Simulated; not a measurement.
System: CSe₂, space group Cmce (No. 64), 6 atoms in the primitive cell.

```cif
data_structure
_symmetry_space_group_name_H-M 'Cmce'
_symmetry_Int_Tables_number 64
_cell_length_a 7.1395
_cell_length_b 5.9896
_cell_length_c 9.4627
_cell_angle_alpha 90.000
_cell_angle_beta 90.000
_cell_angle_gamma 90.000
_cell_volume 404.65
loop_
_atom_site_label
_atom_site_type_symbol
_atom_site_symmetry_multiplicity
_atom_site_Wyckoff_symbol
_atom_site_fract_x
_atom_site_fract_y
_atom_site_fract_z
_atom_site_occupancy
Se1 Se 8 f 0.50000 0.28758 0.87938 1
C1 C 4 a 0.00000 0.00000 0.00000 1
```

Level of theory: r2SCAN, built-in PAW, no spin polarisation, no spin-orbit coupling, 5×5×3 k mesh, 500 eV cutoff, Fermi-Dirac smearing of 0.05 eV.

Predict the main features of the band structure and density of states. The path is Γ–X–S–R–A–Z–Γ–Y–X1–A1–T–Y|Z–T.

The bands leave a gap. The gap along this path is 2.59 eV and indirect, from the valence-band top at Y to the conduction-band bottom at Γ; the smallest direct gap is 2.71 eV, at X. At X the lowest conduction band lies only 0.09 eV higher. At X the top valence band lies only 0.03 eV lower. The top valence level at Y is a single band, not degenerate (spin aside). The top valence band spans 0.6 eV and the lowest conduction band 0.7 eV. The direct gaps are 3.03 eV at S, 3.44 eV at Z and 3.73 eV at A.

Spin-orbit coupling is left out, which matters for Se. The PAW data sets were made with another functional. LDA, GGA and most meta-GGA functionals understate gaps. The cell comes from a database of computed structures, and whether it is the stable form of this composition wasn't checked. In reduced coordinates of the cell that was run, X is (0.426, −0.426, 0), S is (0, −0.5, 0), R is (0, −0.5, −0.5), A is (0.426, −0.426, −0.5), Z is (0, 0, −0.5), Y is (−0.5, −0.5, 0), X1 is (−0.426, −0.574, 0), A1 is (−0.426, −0.574, −0.5) and T is (−0.5, −0.5, −0.5).

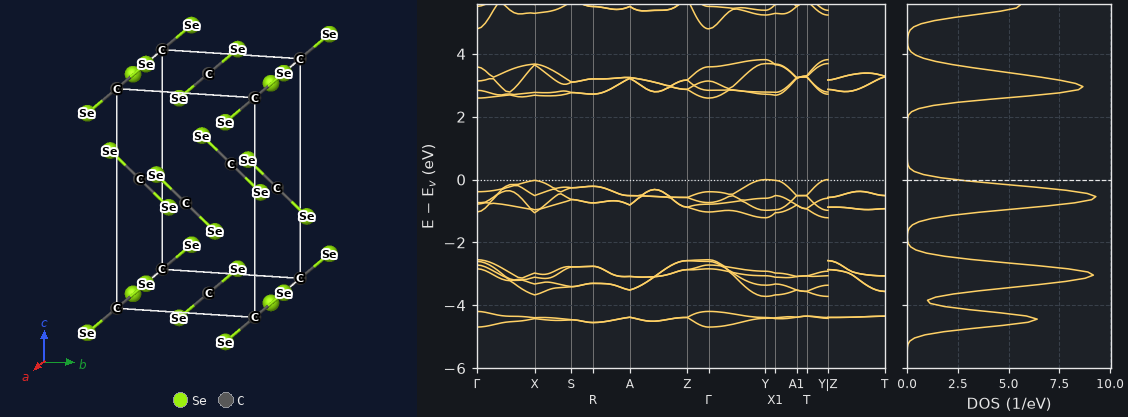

Band structure and density of states, beside the structure. Energies are counted from the top of the valence band. The DOS curve is built from the levels of the k mesh with Gaussians 0.55 eV wide, which also blur the band edges; ripples of that width can come from the mesh.

Run time: the r2SCAN band structure behind this (6 atoms in its input) took 74 s of wall time on 2 threads of Intel Xeon at 2.7 GHz, with a peak memory of 1.5 GiB. The command was `dft run input.yaml --threads 2 --pin off --max-ram 5632MiB --backend cpu --events-out ev --progress --plain --runs-dir out`. The host was shared with other jobs. The program was a development build.
